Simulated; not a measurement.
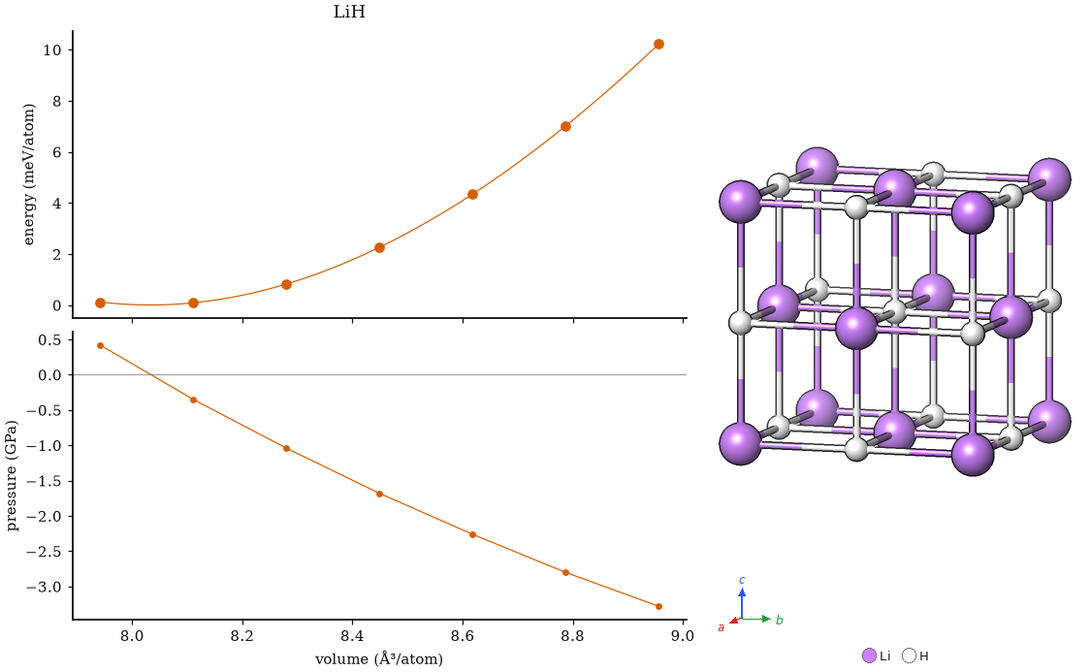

The plot gives the computed energy and pressure against volume for LiH, space group Fm-3m (No. 225). The conventional cell is drawn beside the plot.

Cell as given: a = 2.880 Å, b = 2.880 Å, c = 2.880 Å, α = 60.00°, β = 60.00°, γ = 60.00°; 2 atoms.

Method: plane-wave DFT, no spin polarisation; energies at scaled volumes of the given cell, shape and fractions fixed, counted from the fit's minimum, third-order Birch-Murnaghan fit. Level: r2SCAN.

- k mesh: 11×11×11
- occupations: Fermi–Dirac
- smearing width: 0.05 eV
- potentials: built-in PAW
- wave cutoff: 500 eV
- density cutoff: 2000 eV

What equilibrium volume and bulk modulus follow from the curve?

Answer. A third-order Birch–Murnaghan fit gives V0 = 8.03 Å³/atom, B0 = 36.1 GPa and B′ = 3.3.

Read off the course of the pressure.

Answer. It falls from 0.42 GPa at volume 7.9422 Å³/atom to −3.28 GPa at 8.9561 Å³/atom, and changes sign near 8.03 Å³/atom.

The computed values:

```tsv
volume (Å³/atom)	energy (meV/atom)	pressure (GPa)
7.9422	0.12	0.42
8.1112	0.09	-0.35
8.2802	0.82	-1.04
8.4492	2.27	-1.68
8.6181	4.35	-2.26
8.7871	7.02	-2.80
8.9561	10.23	-3.28
```

The r2SCAN equation of state behind this (2 atoms in its input) needed 3.5 s on 2 threads of Intel Xeon 6975P-C (Granite Rapids). The host was shared with other jobs. The program was a development build.
